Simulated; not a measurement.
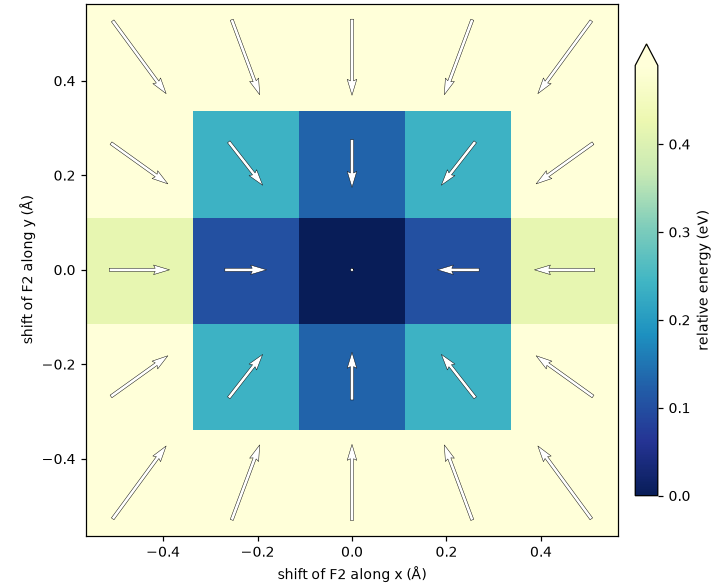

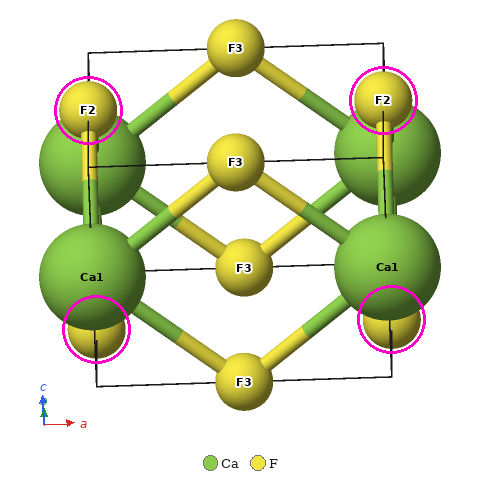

Energy landscape of CaF₂ (P4/mmm, No. 123; 3 atoms in the cell). 
- Atom F2 is moved over a plane while all other atoms and the cell stay fixed (its periodic images move with it) (x along [1 0 0], y along [0 1 0], z along [0 0 1] of the conventional cell).
- First axis: shift of F2 along x. Second axis: shift of F2 along y.
- Grid: 5 × 5 points; 9 points were computed and 16 follow by symmetry.
- Points are written as (first, second).
- Energies: eV per cell, counted from the lowest grid point.
- The reference cell is the one listed in the database, not relaxed at this level.
- Computed with an electronic-structure code, DFT r2SCAN, scalar-relativistic, plane waves, PAW. Settings: cutoff 500 eV, k-mesh 6×6×8 in the order of the run's cell vectors, gaussian smearing 0.05 eV, no spin polarisation.

The picture shows one coloured cell a grid point, arrows along the force (downhill), their lengths compressed, one colour for all values above the top of the scale. The second picture is the structure at the lowest point

> Where are the wells?

The lowest grid point is at (0.000 Å, 0.000 Å). No other kind of well shows on this grid. The highest grid point, (−0.450 Å, −0.450 Å), lies 1.14 eV above the lowest. Near the minimum the well is nearly round, with a curvature of about 4.3 eV/Å².

The values on the grid:

| shift of F2 along y ↓, shift of F2 along x → | −0.450 | −0.225 | 0.000 | 0.225 | 0.450 |
| --- | --- | --- | --- | --- | --- |
| 0.450 | 1.14 | 0.72 | 0.59 | 0.72 | 1.14 |
| 0.225 | 0.58 | 0.24 | 0.13 | 0.24 | 0.58 |
| 0.000 | 0.42 | 0.10 | 0.00 | 0.10 | 0.42 |
| −0.225 | 0.58 | 0.24 | 0.13 | 0.24 | 0.58 |
| −0.450 | 1.14 | 0.72 | 0.59 | 0.72 | 1.14 |
